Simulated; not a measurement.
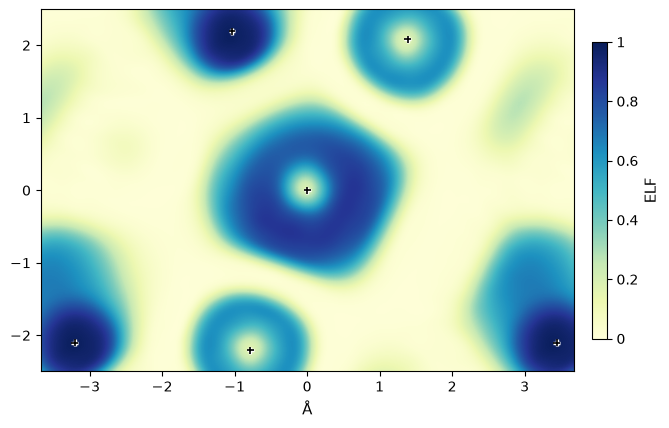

The electron localisation function on a plane through atoms (crosses mark nuclei in the plane).

Computed with DFT, PBE0, plane waves, PAW.

Candidates:
A. LiLaO$_{2}$, a = 3.63 Å, b = 3.63 Å, c = 15.12 Å, α = 90.00°, β = 90.00°, γ = 120.00°. Space group R-3m; started from the I-III-VI2 or I-V-VI2 ordering on rocksalt lattice prototype, which need not be the ambient phase.
B. NaHO, a = 3.33 Å, b = 3.47 Å, c = 5.14 Å, α = 90.00°, β = 101.28°, γ = 90.00°. Space group P2₁/m; started from the measured structure prototype, which need not be the ambient phase.

> Which candidate gave the map?

Candidate B: NaHO on the (111) plane of the conventional cell, which holds Na, H and O. Na–O (2.50 Å): the ELF is about 0.15 at the midpoint; a largely ionic contact.

Time and hardware: of two timed runs behind this (PBE0 single point), the shorter took 38 s of wall time and the longer 4.2 min, on 2 threads of AMD EPYC 7R13 (Zen 3) or Arm Neoverse V1, plus one NVIDIA H100 GPU for one of the runs. Shared hosts; development build.
